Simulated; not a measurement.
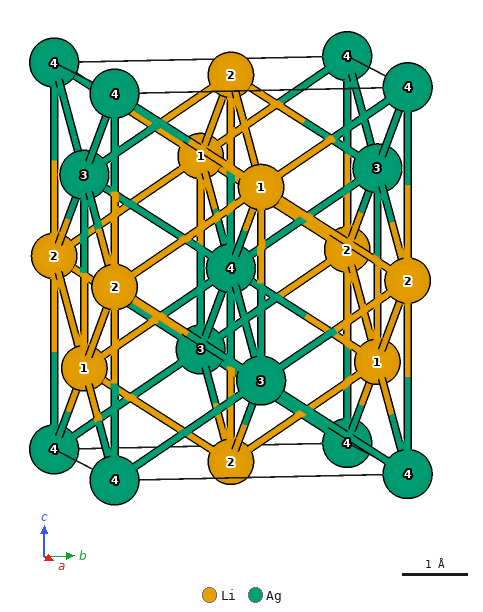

The starting point is a symmetric starting cell of LiAg. The picture is a ball-and-stick view of the conventional cell (2 times the calculation's cell), seen slightly off an axis. Lengths and directions refer to the drawn axes.

Method: DFT PBE, scalar-relativistic, plane waves, PAW. Set-up: plane-wave cutoff 420 eV; k-point mesh 12 × 12 × 12; occupations gaussian; smearing width 0.1 eV; no spin polarisation.

Now this is done to it. The cell is strained by 0.0 % along c and +6.0 % across it (volume +12.3 %), the atoms keeping their fractional coordinates. No relaxation follows. The starting cell wasn't computed here and needn't be at equilibrium, so pressure and forces aren't due to the change alone.

The input:
```yaml
crystal:
  lattice:
    - [-2.4676853198, 2.4676853198, 3.0264202339]
    - [2.4676853198, -2.4676853198, 3.0264202339]
    - [2.4676853198, 2.4676853198, -3.0264202339]
  atoms:
    - { symbol: Li, position: [0.25, 0.75, 0.5] }
    - { symbol: Li, position: [0.5, 0.5, 0.0] }
    - { symbol: Ag, position: [0.75, 0.25, 0.5] }
    - { symbol: Ag, position: [0.0, 0.0, 0.0] }
basis:
  ecutwfc: 420
kpoints:
  mp_grid: { grid: [12, 12, 12] }
hamiltonian:
  xc: pbe
scf:
  occupations: { method: gaussian, width: 0.1 }
output:
  forces: true
  stress: true
  eigenvalues: true
  populations: true
```

Launched with:
```bash
dft run input.yaml --threads 1 --pin off --max-ram 1331MiB --backend cpu --events-out ev --progress --plain --runs-dir out
```

> What is the effect?

The pressure is −3.2 GPa (not all of it need come from the change, since the unchanged cell can be under pressure at this level too). The principal stresses (compression positive) are −2.7 GPa along c and −3.4 GPa across it. All forces vanish by symmetry. Among the bonded contacts that change: Li–Li 2.777 → 2.895 Å, Ag–Li 2.777 → 2.895 Å, Ag–Ag 2.777 → 2.895 Å. The space group stays I4_1/amd (No. 141).

Drawn alike, the variant:

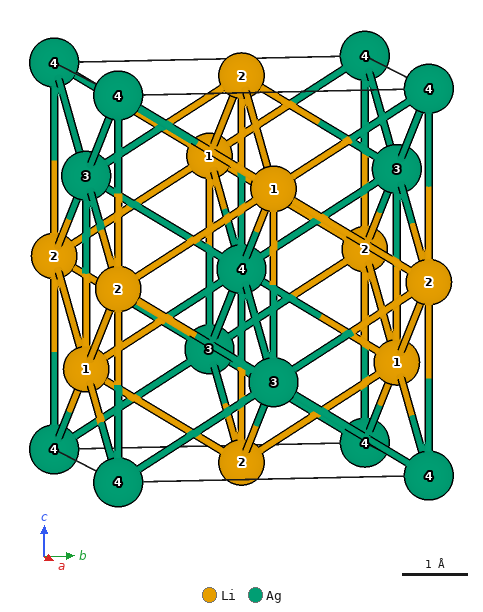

Cost: the PBE single point behind this (4 atoms in its input) took 48 s (wall time) on one thread (processor not recorded). The program was a development build.
